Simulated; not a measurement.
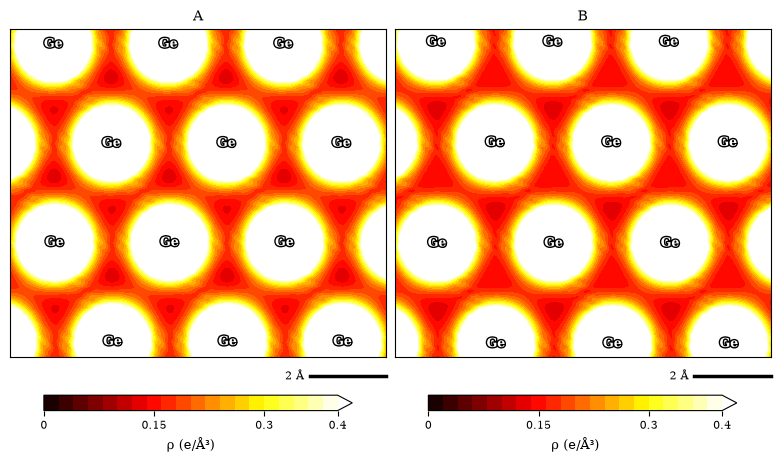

Ge. The valence charge density (pseudo) of two cells that differ in size, on the (001) plane of each (indices in the axes of the calculation cell), at one length scale and on one colour scale: B has 19.3 Å³ an atom and A 18.6.

Theory: Kohn-Sham DFT of a periodic cell, LDA, built-in PAW.

The density is the valence pseudo-density of a PAW calculation; it isn't the true density close to the nuclei.

The larger cell:

```yaml
crystal:
  lattice:
    - [1.51724, -2.64558, 0.00000]
    - [1.51724, 2.64558, 0.00000]
    - [0.00000, 0.00000, 4.82032]
  atoms:
    - { symbol: Ge, position: [0.33345, 0.66655, 0.25000] }
    - { symbol: Ge, position: [0.66655, 0.33345, 0.75000] }
```

The smaller cell: a = 3.011 Å, b = 3.011 Å, c = 4.759 Å, α = 90.00°, β = 90.00°, γ = 120.33°.

> What changes from the larger cell to the smaller?

From the larger cell to the smaller, one Ge–Ge contact goes from 3.05 to 3.01 Å, and the density at its midpoint from 0.16 to 0.17 e/Å³; the pressure goes from −5 to −2.6 GPa.

Timing: of two timed runs behind this (LDA single point; inputs of 2 atoms), the shorter took 2.8 s of wall time and the longer 3.2 s, on 2 threads of Arm Neoverse V1. The hosts were shared, and the program was a development build.
